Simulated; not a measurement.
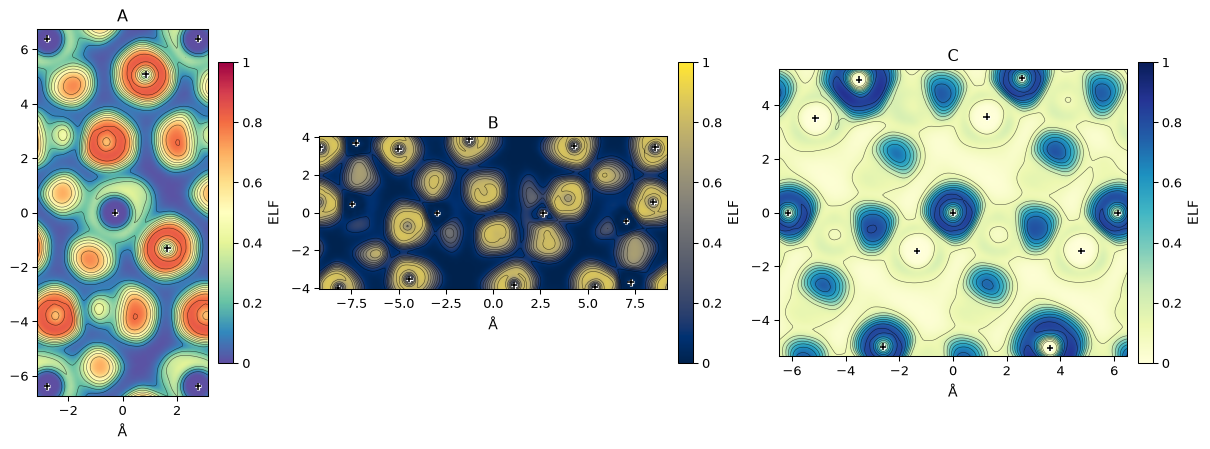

The ELF of 3 systems, each on a plane through atoms (crosses mark nuclei in the plane).

Computed with DFT, PBE, plane-wave PAW, default files, scalar-relativistic.

System 1: Al10Si2O19, the (111) plane of the conventional cell. Space group Pm; a structure from a database of computed crystals, not necessarily the ambient phase.

```
Al Si O
1.0
     7.48509    0.00000    0.00000
     0.00000    2.95036    0.00000
    -0.05435    0.00000   16.04974
Al Si O
10 2 19
Cartesian
  0.0259 0.0000 15.9611
  7.3552 0.0000 8.0619
  2.6058 1.4752 1.3782
  1.8640 1.4752 10.2609
  4.8043 1.4752 14.9160
  5.7387 1.4752 5.6099
  5.5864 1.4752 1.7793
  6.2470 1.4752 10.6122
  3.8454 0.0000 12.2528
  3.5912 0.0000 3.9431
  1.0495 1.4752 13.0690
  1.1390 1.4752 5.5123
  4.4211 0.0000 14.0397
  6.5261 0.0000 1.4968
  2.6393 1.4752 12.7990
  4.9047 1.4752 11.7433
  0.9005 1.4752 8.8224
  2.5319 1.4752 4.6588
  6.5241 1.4752 15.2585
  0.3870 1.4752 11.5431
  7.2597 1.4752 4.6700
  1.2593 1.4752 0.2261
  4.2083 1.4752 0.5272
  4.5944 1.4752 3.2260
  6.4949 1.4752 7.2543
  0.6809 0.0000 13.7813
  1.2021 0.0000 6.4213
  2.7613 0.0000 10.5988
  6.2784 0.0000 9.6841
  2.5376 0.0000 2.3288
  4.7811 0.0000 5.4264
```

System 2: NbSbO4, the (011) plane of the conventional cell. Space group Pna2₁; not relaxed (largest force 0.8 eV/Å); computed pressure about 7 GPa in this cell.

System 3: Zn16SO15 (cell with a defect), the (111) plane of the calculation cell. Computed pressure about 10 GPa in this cell.

Q: Which map belongs to which system?

A: Panel A is system 2, NbSbO4: the plane holds Sb and O. Panel B is system 1, Al10Si2O19: the plane holds Al, Si and O. Panel C is system 3, Zn16SO15: the plane holds Zn, S and O. Zn–O (1.96 Å): the ELF peaks at about 0.85 in the valence shell of O, 0.6 Å from its nucleus, and is about 0.25 at the midpoint: no localised pair shows between them.

Run times: 3 timed runs behind this (inputs of 24 to 32 atoms) took 93 s to 3.8 min of wall time each, on one thread of Arm Neoverse V2. Launch command of the longest: `dft run input.yaml --threads 1 --pin off --max-ram 3072MiB --backend cpu --events-out ev --progress --plain --runs-dir out`. The hosts were shared with other jobs. The program was a development build.
